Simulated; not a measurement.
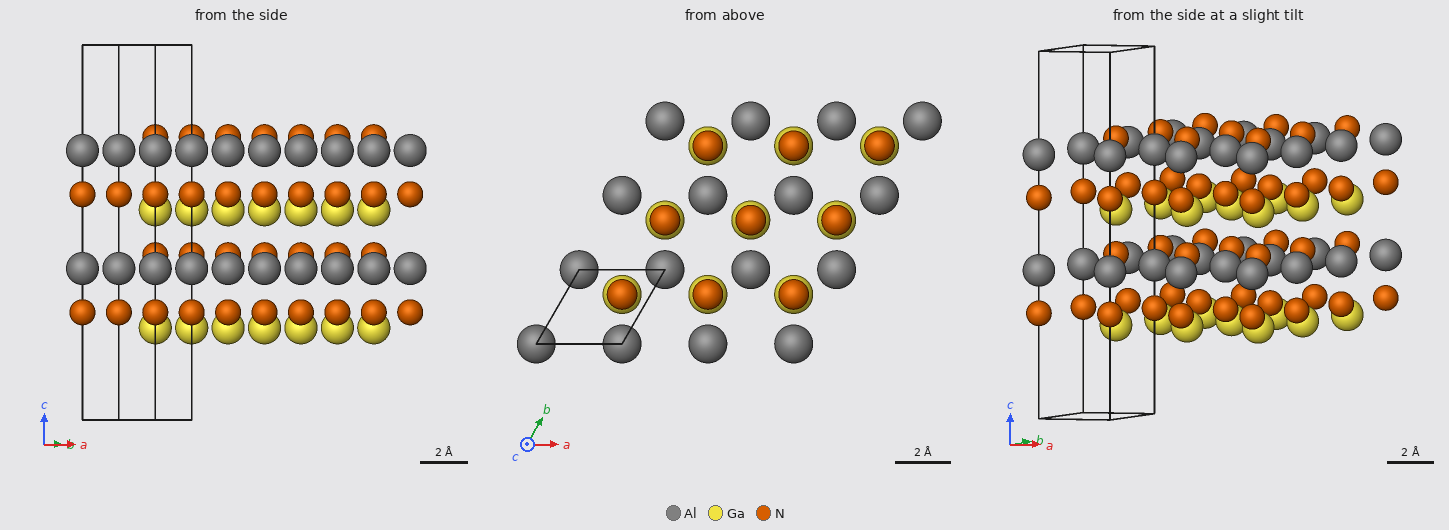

A spheres-only picture of a periodic slab, seen from the side, from above and from the side at a slight tilt. The surface normal points up in side views; the box is the simulation cell. 3×3 cells are drawn in the plane, with atoms at the edges repeated.

The cell holds 2 Al, 2 Ga, 4 N.

Question: Name the terminations.

Answer: The top face ends in N, the bottom face in Ga. The faces differ, so the slab can carry a dipole.

Question: What is the slab's thickness, atom centre to atom centre?

Answer: About 8 Å from the lowest to the highest atom, with about 8 Å of vacuum to the next image.

The cell started as a structure listed in the Materials Project. The crystal was then opened or pressed together across a cut. It was run through an electronic-structure code as a DFT input.

At this level of theory the run's own cell isn't at rest (forces up to 2.5 eV/Å), so its distances can differ from those at equilibrium, the more so the softer the solid.

Time and hardware: the r2SCAN single point behind this (8 atoms in its input) took 18 s (wall time) on 2 threads of Intel Xeon Platinum 8488C (Sapphire Rapids), with a peak memory of 0.72 GiB. The host was shared, so the time is rough. The program was a development build.
